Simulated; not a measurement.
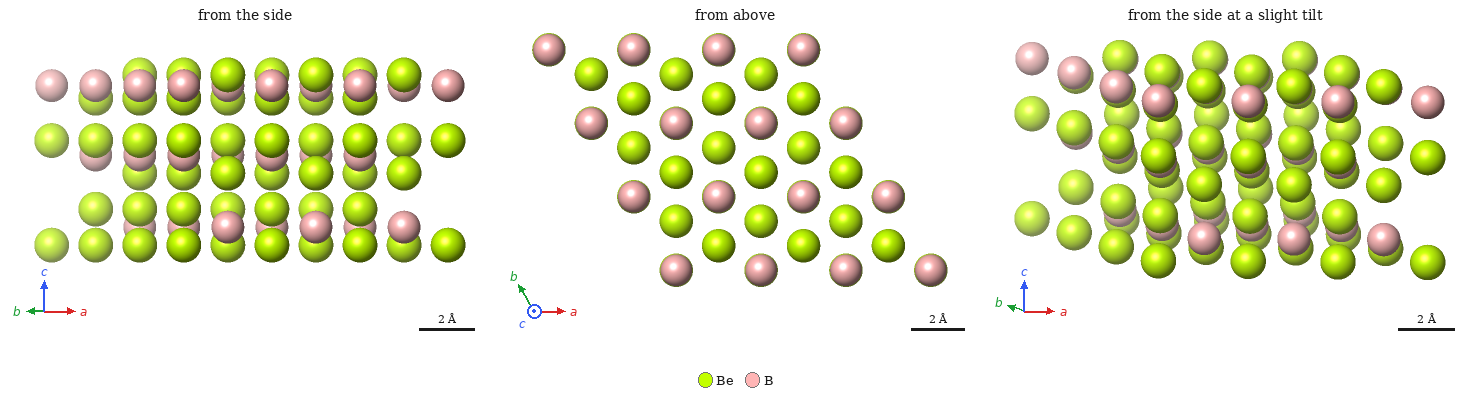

A spheres-only picture of a periodic slab, seen from the side, from above and from the side at a slight tilt. The surface normal points up in side views; the vacuum is left out. 3×3 cells are drawn in the plane, with atoms at the edges repeated.

The cell holds 6 Be, 3 B. The slab was cut from bulk Be2B (Fm-3m).

What height do the atoms span?

About 6 Å from the lowest to the highest atom.

What is the orientation of the surface?

(1 1 1).

Level of theory: DFT PBE, scalar-relativistic, plane waves, PAW. Settings were 420 eV cutoff, a 9×9×1 sampling of the Brillouin zone, Gaussian smearing of 0.1 eV, no spin polarisation.

State the work functions.

4.02 eV at the top and 3.74 eV at the bottom.

Starting structure: a structure based on an entry of the Crystallography Open Database, from which, or from its relaxed cell, a slab was cut. The atoms were relaxed in a fixed cell with DFT PBE, scalar-relativistic, plane waves, PAW, but for four held in place.

Some atoms or directions were held in place while the rest relaxed, and force components of up to 1.2 eV/Å remain.

Timing: a run of the PBE relaxation behind this (9 atoms in its input) took 20 s of wall time on one thread (processor not recorded). Command: `dft run input.yaml --threads 1 --pin off --max-ram 3072MiB --backend cpu --events-out ev --progress --plain --runs-dir out`. The program was a development build.
